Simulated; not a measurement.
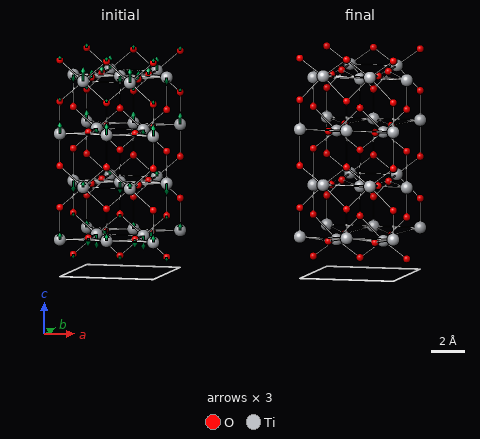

The structure of a slab of composition TiO2 (cut from the P4_2/mnm phase) before (left) and after (right) a relaxation, at one scale. The green arrows give the displacements, magnified 3 times.

The picture is a ball-and-stick view of the 2 × 1 repeat of the cell, outlined in the plane, without the vacuum (origin shifted), seen slightly off an axis.

Case: (1 1 0) slab, atoms relaxed. The slab is the (1 1 0) face of TiO2.

Theory: DFT PBEsol, scalar-relativistic, plane waves, PAW.

The input:
```yaml
crystal:
  lattice:
    - [2.9389940238, 0.0, 0.0]
    - [0.0, 6.4930046438, 0.0]
    - [0.0, 0.0, 27.279067251]
  atoms:
    - { symbol: O, position: [0.0, 0.0, 0.2749360867] }
    - { symbol: Ti, position: [0.0, 0.5, 0.3214838712] }
    - { symbol: Ti, position: [0.5, 0.0, 0.3214838712] }
    - { symbol: O, position: [0.5, 0.3044387441, 0.3214838712] }
    - { symbol: O, position: [0.5, 0.6955612559, 0.3214838712] }
    - { symbol: O, position: [0.0, 0.0, 0.3680316557] }
    - { symbol: O, position: [0.0, 0.5, 0.3939468393] }
    - { symbol: Ti, position: [0.0, 0.0, 0.4404946237] }
    - { symbol: Ti, position: [0.5, 0.5, 0.4404946237] }
    - { symbol: O, position: [0.5, 0.8044387441, 0.4404946237] }
    - { symbol: O, position: [0.5, 0.1955612559, 0.4404946237] }
    - { symbol: O, position: [0.0, 0.5, 0.4870424082] }
    - { symbol: O, position: [0.0, 0.0, 0.5129575918] }
    - { symbol: Ti, position: [0.0, 0.5, 0.5595053763] }
    - { symbol: Ti, position: [0.5, 0.0, 0.5595053763] }
    - { symbol: O, position: [0.5, 0.3044387441, 0.5595053763] }
    - { symbol: O, position: [0.5, 0.6955612559, 0.5595053763] }
    - { symbol: O, position: [0.0, 0.0, 0.6060531607] }
    - { symbol: O, position: [0.0, 0.5, 0.6319683443] }
    - { symbol: Ti, position: [0.0, 0.0, 0.6785161288] }
    - { symbol: Ti, position: [0.5, 0.5, 0.6785161288] }
    - { symbol: O, position: [0.5, 0.8044387441, 0.6785161288] }
    - { symbol: O, position: [0.5, 0.1955612559, 0.6785161288] }
    - { symbol: O, position: [0.0, 0.5, 0.7250639133] }
basis:
  ecutwfc: 420
kpoints:
  mp_grid: { grid: [9, 4, 1] }
hamiltonian:
  xc: pbesol
scf:
  occupations: { method: gaussian, width: 0.05 }
output:
  forces: true
  eigenvalues: true
relax:
  adjacent_minimum: "off"
  f_tol: 0.02
  max_steps: 60
efield:
  axis: 3
  dipole_correction: true
  ramp_width: 0.04
```

Run as
```bash
dft run input.yaml --threads 2 --pin off --max-ram 5120MiB --backend cpu --events-out ev --progress --plain --runs-dir out
```

> What changed between the two?

After 7 geometry steps the energy has fallen by 2.375 eV per cell of the calculation. Largest force component: 3.6 eV/Å at the start, 0.014 eV/Å at the end. The largest moves relative to the layer's centre, 0.32 Å, are those of Ti3 and Ti21. Ti3 goes along the normal (−c). By element the largest moves are Ti 0.32 Å, O 0.19 Å. The cell stays as it was. Among the contacts that change: O12–Ti14 1.977 → 2.239 Å, O18–Ti20 1.977 → 1.787 Å, O6–Ti8 1.977 → 1.808 Å, O19–Ti21 1.942 → 2.092 Å. Bond angles that change, for instance: Ti21–O24–Ti21 98.3° → 108.3°, Ti3–O6–Ti3 98.3° → 89.2°, Ti9–O7–Ti9 98.3° → 91.7°. The run took 8.6 min on 2 threads of Intel(R) Xeon(R) Platinum 8259CL CPU @ 2.50GHz (Skylake/Cascade Lake), on a shared host, peak memory 1.4 GiB.
